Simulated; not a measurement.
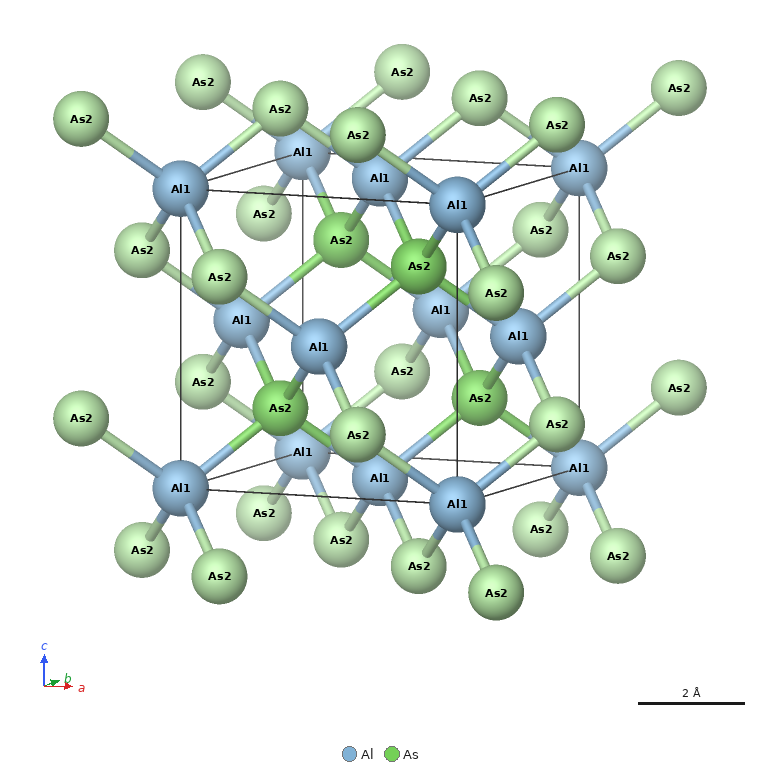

Figure 1. The input geometry (ball-and-stick view of the cell 4 times as large as that of the calculation, set on its symmetry axes, seen slightly off an axis; neighbours outside the cell are drawn fainter; atoms are numbered from 1 in the order of the input).

Single-point calculation, with input and output: AlAs

The run: single-point calculation of AlAs (F-43m, 2 atoms in the cell). Method and program: DFT, PBE, plane waves, PAW, no spin polarisation.

The structure derives from a Materials Project entry. Figures and captions count atoms from 1; the log counts them from 0 in places.

Log
```
Engine: dft, aarch64-unknown-linux-gnu
Pseudopotentials: kind: paw
Pseudopotential: Al, paw, valence charge 3, recommended cutoff 420 eV (normal), Al.paw
Pseudopotential: As, paw, valence charge 15, recommended cutoff 420 eV (normal), As.paw
Functional definition: PBE
  parameter kappa = 0.804
  parameter beta = 0.06672455060314922
  exchange = pbe_x(kappa = kappa, mu = beta*pi^2/3)
  correlation = pbe_c(beta = beta)
Crystal: 2 atoms, lattice volume = 46.982 Å³
Basis set: ecut = 420 eV, 941 PW (Γ), exchange–correlation on 80×80×80 points (8 copies of the dense FFT grid, shifted against one another)
Bands: 13, of which v1, the nominal top of the filled ones, is band 9 counted from 1 (8 counted from 0)
Symmetry: 1 space group operations
k-points: 260 of 512 (time reversal used)
Non-local potential: Al, projectors of the file, l = 0: 2, l = 1: 2, l = 2: 1
Non-local potential: As, projectors of the file, l = 0: 2, l = 1: 2, l = 2: 3, l = 3: 1
PAW form: soft (Blöchl's): semilocal exchange-correlation on the pseudo side does not see the compensation charge
PAW one-centre angular grid: Al, 110 points (default); XC on 64 Gauss nodes
PAW one-centre angular grid: As, 590 points (default); XC on 64 Gauss nodes
Initial density: superposition of atomic densities (neutral atoms: chi_scale 0, normalization atom), corrected by the library's trained network
Initial wavefunctions: pseudopotential atomic-orbital guess
Functional: x = pbe(κ = 0.804, μ = 0.2195149727645171), c = pbe(β = 0.06672455060314922)
SCF iter   1: F=—  HF=-5394.615303 eV  |F-HF|=—  |Δ(HF+E_count)|=         —  Δρ=1.79e-3  dr2=2.80e-3  ethr=1.77e-3  ⟨swp⟩=6.0  Hψ=21327  notcnv=0
preconditioner: auto → none  [insulator: Δε(μ)=1.477 eV  Ē_g=9.722 eV  σ=0.020 eV  W_gap=1.00  n_scr=14 (ndim 8)  ℏωp=15.3 eV  f_vac=0.009  D(μ)=0.00/eV (n_scr^D=0)  ε∞_Penn≈3.5]
SCF iter   2: F=—  HF=-5394.614393 eV  |F-HF|=—  |Δ(HF+E_count)|=   9.10e-4  Δρ=5.31e-4  dr2=1.33e-4  ethr=1.55e-5  ⟨swp⟩=2.0  Hψ=7157  notcnv=0
SCF iter   3: F=—  HF=-5394.614432 eV  |F-HF|=—  |Δ(HF+E_count)|=   3.94e-5  Δρ=2.12e-4  dr2=1.65e-5  ethr=7.40e-7  ⟨swp⟩=1.7  Hψ=3805  notcnv=0
SCF iter   4: F=—  HF=-5394.614444 eV  |F-HF|=—  |Δ(HF+E_count)|=   1.16e-5  Δρ=2.89e-5  dr2=2.10e-7  ethr=9.17e-8  ⟨swp⟩=2.0  Hψ=4414  notcnv=0
iter 5 did not close the SCF: its close was put off for the readings that it lacked (scf_convergence_deferred on its scf_iter line)
SCF iter   5: F=-5394.614444 eV  HF=-5394.614444 eV  |F-HF|=2.63e-8  |Δ(HF+E_count)|=   2.81e-7  Δρ=3.68e-6  dr2=7.53e-9  ethr=1.16e-9  ⟨swp⟩=2.0  Hψ=5720  notcnv=0
SCF iter   6: F=-5394.614444 eV  HF=-5394.614444 eV  |F-HF|=7.62e-10  |Δ(HF+E_count)|=   1.03e-8  Δρ=1.18e-6  dr2=4.23e-10  ethr=4.18e-11  ⟨swp⟩=1.9  Hψ=10654  notcnv=0
SCF 1 converged in 6 iterations: F = -5394.614444 eV  dr2 = 4.23e-10
  greatest PAW one-centre occupation: 0.999 electrons in one spin orbital (limit 2), on the As atom at site 1 (counted from 0), in its partial waves of l = 2
```

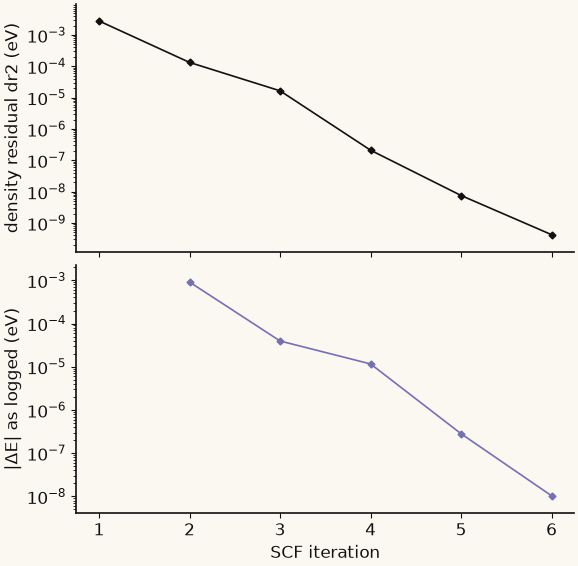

Figure 2. Convergence of the self-consistent field: density residual dr2 and size of the energy change against the SCF iteration. The residual falls at every step.

```
SCF converged after 6 iterations
Free energy (F): -5394.614444 eV
Harris-Foulkes:  -5394.614444 eV  (|F-HF|=7.62e-10)
Internal energy: -5394.614444 eV  (E = F + TS)
E sigma→0 (E₀):  -5394.614444 eV
Fermi energy:    6.738140 eV
--- Per-component energies (eV) ---
  E_band       = -272.519019
  E_kinetic    = 125.791142
  E_local      = -2140.828499  (includes V_loc(G=0)·N_el)
  E_nonlocal   = -660.043155
  E_hartree    = 1141.425967
  E_xc         = -118.642933
  E_vxc        = -107.840490  (∫ρ·V_xc dr)
  E_paw        = -2303.044381  (= ΣΔE_a)
  E_vpaw       = 227.550012  (= ΣTr[D̂ρ^β])
  E_aug_tail   = -0.000002  (compensation charges beyond the density's cutoff)
  E_ewald      = -1439.272583
  E_smearing   = -0.000000  (= −TS)
  E_closure    = -0.000000  (closes the sum)
  Σ components = -5394.614444   (vs F -5394.614444, Δ=0.00e0)
--- Forces (eV/Å), atoms counted from 1 ---
  atom   1  Al    -0.00000001    -0.00000002    -0.00000000
  atom   2  As    -0.00000006     0.00000002     0.00000001
  max |Σ_I F_I| component: 6.44e-8 eV/Å
--- Stress (GPa, compression-positive) ---
        0.018112      -0.000000      -0.000000
       -0.000000       0.018112      -0.000001
       -0.000000      -0.000001       0.018112
  P = ⅓ Tr σ = 0.0181 GPa (0.181 kbar)
--- Band table (eV; the first three rows and the last of 260) ---
  k-point 0: bands = ["-28.3844", "-28.3844", "-28.3844", "-28.3750", "-28.3750", "-5.6833", "5.9864", "5.9864", "5.9864", "7.7634", "10.2282", "10.2282", "10.2282"]
  k-point 1: bands = ["-28.3844", "-28.3843", "-28.3843", "-28.3750", "-28.3750", "-5.5376", "4.5640", "5.8318", "5.8318", "8.5674", "10.5005", "10.5005", "10.5798"]
  k-point 2: bands = ["-28.3843", "-28.3840", "-28.3840", "-28.3750", "-28.3750", "-5.1350", "2.6684", "5.5252", "5.5252", "8.4591", "10.8438", "10.8438", "12.2347"]
  k-point 259: bands = ["-28.3842", "-28.3837", "-28.3837", "-28.3749", "-28.3749", "-4.3475", "0.5804", "5.1896", "5.1896", "8.0040", "10.6507", "10.6507", "13.6735"]
```

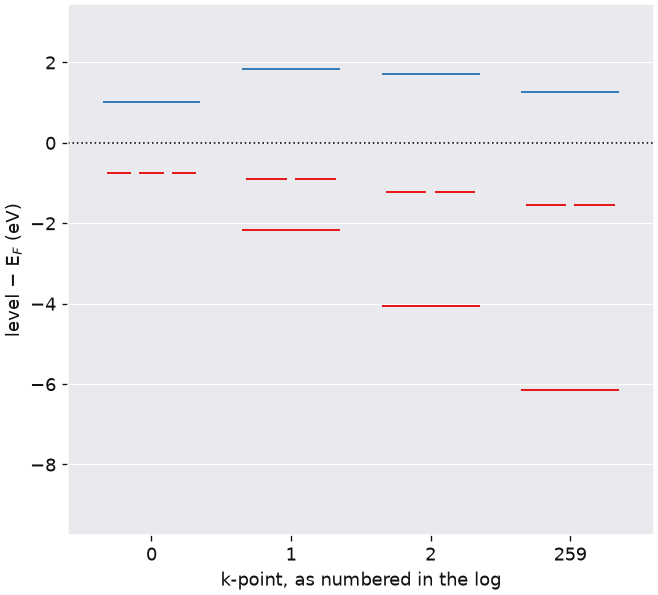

Figure 3. Kohn–Sham levels near the Fermi level (dotted) at the few k-points that the log prints; levels within 0.02 eV of each other stand side by side. Among these points the highest filled and lowest empty levels are 1.78 eV apart; the gap on the full mesh, 1.50 eV, has an edge at a point that isn't printed.

The run was set up as follows.

Input
```yaml
crystal:
  lattice:
    - [0.0, 2.8639561598, 2.8639561598]
    - [2.8639561598, 0.0, 2.8639561598]
    - [2.8639561598, 2.8639561598, 0.0]
  atoms:
    - { symbol: Al, position: [0.0, 0.0, 0.0] }
    - { symbol: As, position: [0.75, 0.75, 0.75] }
  symmetry: { detect: false }
basis:
  ecutwfc: 420
  xc_grid: 2
  ecutrho_ratio: 8
kpoints:
  mp_grid: { grid: [8, 8, 8] }
hamiltonian:
  xc: pbe
scf:
  occupations: { method: gaussian, width: 0.02 }
output:
  forces: true
  eigenvalues: true
  stress: true
```

Launched with:
```bash
dft run input.yaml --threads 4 --pin off --max-ram 6144MiB --backend cpu --events-out ev --progress --plain --runs-dir out
```

Summary

```tsv
quantity	value
outcome	converged
space group (tolerance 0.01 Å)	F-43m (216)
electrons treated	18
free energy	−5394.6144 eV
Fermi energy	6.738 eV
gap on the k-point mesh	1.50 eV
pressure	0.02 GPa
largest force (length of the vector)	under 0.001 eV/Å
hardware	4 threads of Arm Neoverse V1, 24 GiB of memory available, shared host
wall time	3.4 s (CPU time 13 s)
peak memory	0.52 GiB
```

Remarks

Settings noted for this run: basis.xc_grid set to 2; crystal.symmetry set to {"detect": false}; basis.ecutrho_ratio set to 8.
